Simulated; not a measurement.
Take the following structure.

```yaml
crystal:
  lattice:
    - [6.06312, 0.00000, 0.00000]
    - [0.00000, 6.03288, 0.00000]
    - [0.00000, 0.00000, 6.04800]
  atoms:
    - { symbol: As, position: [0.75000, 0.25000, 0.25000] }
    - { symbol: As, position: [0.25000, 0.75000, 0.25000] }
    - { symbol: As, position: [0.25000, 0.25000, 0.75000] }
    - { symbol: In, position: [0.00000, 0.00000, 0.00000] }
    - { symbol: As, position: [0.75000, 0.75000, 0.75000] }
    - { symbol: In, position: [0.50000, 0.50000, 0.00000] }
    - { symbol: In, position: [0.50000, 0.00000, 0.50000] }
    - { symbol: In, position: [0.00000, 0.50000, 0.50000] }
```

Question: Describe what this structure looks like.

Answer: Its composition is InAs. Strictly the space group is F222 (No. 22, within 0.01 Å). It is a distorted form of a face-centred cubic structure, space group F-43m (No. 216) within 0.25 Å: zinc blende (sphalerite type). It has 8 atoms to the cell (4 In, 4 As). The polyhedra are InAs4 tetrahedra; they share corners. Each As atom has four In in a tetrahedral arrangement at 2.62 Å around it. Each In atom has four As in a tetrahedral arrangement at 2.62 Å around it. The bonds build a three-dimensional framework.

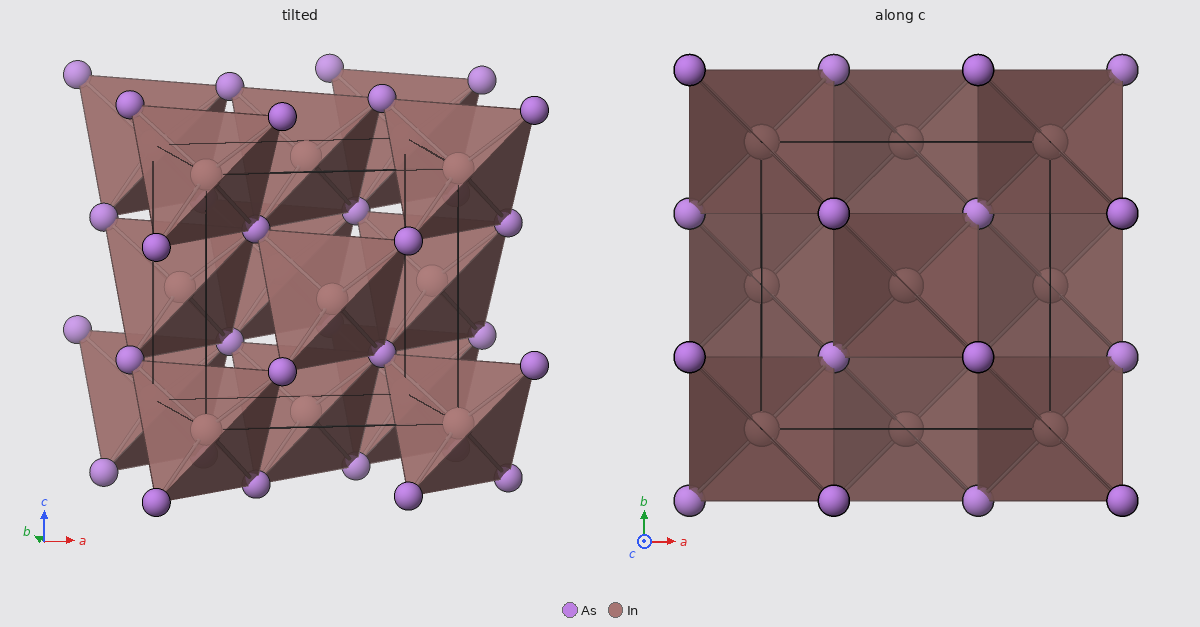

Crystal structure, polyhedral style, seen slightly off an axis and along the c axis. The wireframe shows the drawn cell (a repeat of the simulation cell). A few atoms beyond the faces are included.

The initial geometry was a structure as deposited in the Crystallography Open Database. The cell was then strained or its atoms displaced on purpose. It went into a calculation with the program.

Timing: the r2SCAN single point behind this (2 atoms in its input) took 10 s of wall time on one thread of AMD EPYC 9R45 (Zen 5), with a peak memory of 0.65 GiB. The command was `dft run input.yaml --threads 1 --pin off --max-ram 2560MiB --backend cpu --events-out ev --progress --plain --runs-dir out`. The host was shared, and the program was a development build.
